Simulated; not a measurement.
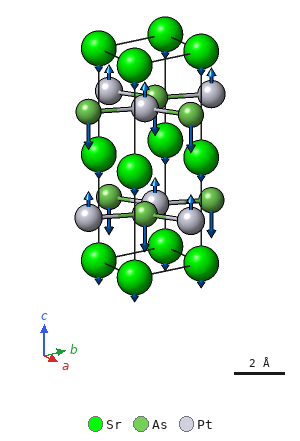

One vibrational mode of crystalline SrAsPt at the zone centre. The blue arrows give the relative displacements of the atoms. The picture is a ball-and-stick view of the cell of the calculation, seen slightly off an axis. Only the shorter bonds are drawn.

Level of theory: DFT LDA, scalar-relativistic, plane waves, PAW. Settings: plane-wave cutoff 420 eV; k-point mesh 12 × 12 × 4; occupations fermi dirac; smearing width 0.15 eV; no spin polarisation.

The frequencies depend somewhat on the k-mesh and the smearing.

Question: What mode is this, and where does it lie in the spectrum?

Answer: This is the A₂u mode at 2.25 THz, optical level 3 of 10, counted from below, infrared-active by symmetry. The As and Sr sublattices move against the Pt sublattice, along c; the kinetic energy is shared as As 50 %, Pt 41 %, Sr 9 %. In this calculation the crystal has no gap, so free carriers would screen its infrared response.

The LDA phonon run behind this took 16 min (wall time) on 2 threads of AMD EPYC (Zen 3), with a peak memory of 3.2 GiB. Launch command: `dft run input.yaml --threads 2 --pin off --max-ram 6144MiB --backend cpu --events-out ev --progress --plain --runs-dir out`. The host was shared with other jobs. The program was a development build.
